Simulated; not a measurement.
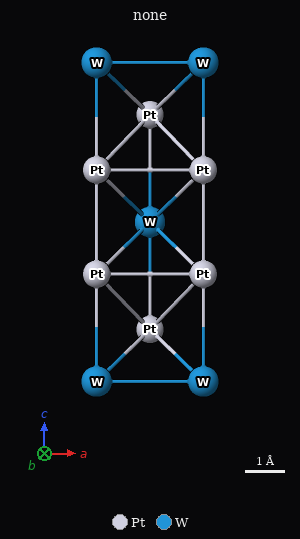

Crystalline Pt$_{2}$W (set up in Immm), relaxed (cell and atoms) with several dispersion corrections. The picture shows the result with none. A ball-and-stick model of the conventional cell (2 times the calculation's cell), seen along the b axis. Lengths and directions refer to the drawn axes.

Computed with an electronic-structure code: PBEsol, built-in PAW. Set-up: plane-wave cutoff 420 eV; k-point mesh 12 × 12 × 12; occupations fermi-dirac; smearing width 0.05 eV; no spin polarisation; cell and atoms relaxed; force threshold 0.01 eV/Å.

```json
{"dispersion correction": "D3(BJ)-ATM", "volume (Å³/atom)": "?", "a (Å)": "?", "b (Å)": "?", "c (Å)": "?"}
{"dispersion correction": "none", "volume (Å³/atom)": "14.968", "a (Å)": "2.765", "b (Å)": "3.930", "c (Å)": "8.265"}
{"dispersion correction": "D3(BJ)", "volume (Å³/atom)": "14.592", "a (Å)": "2.741", "b (Å)": "3.899", "c (Å)": "8.194"}
{"dispersion correction": "D4", "volume (Å³/atom)": "14.770", "a (Å)": "2.752", "b (Å)": "3.913", "c (Å)": "8.228"}
```

One row is withheld. What does the calculation give there?

With D3(BJ)-ATM the volume falls between D3(BJ) (14.592) and D4 (14.770). The calculation gives 14.703 Å³/atom (a = 2.748 Å, b = 3.908 Å, c = 8.215 Å). In order of volume: D3(BJ) < D3(BJ)-ATM < D4 < none; the spread is 2.6 %.

Whether another phase lies lower wasn't checked.

Run times: 4 timed runs behind this (inputs of 3 atoms) took 45 to 57 s of wall time each, on 2 threads of Arm Neoverse V2. For example: PBEsol cell relaxation, 55 s; PBEsol+D3(BJ) cell relaxation, 56 s; PBEsol+D4 cell relaxation, 57 s. The times give a sense of scale, and aren't a controlled comparison. The hosts were shared with other jobs. The program was a development build.
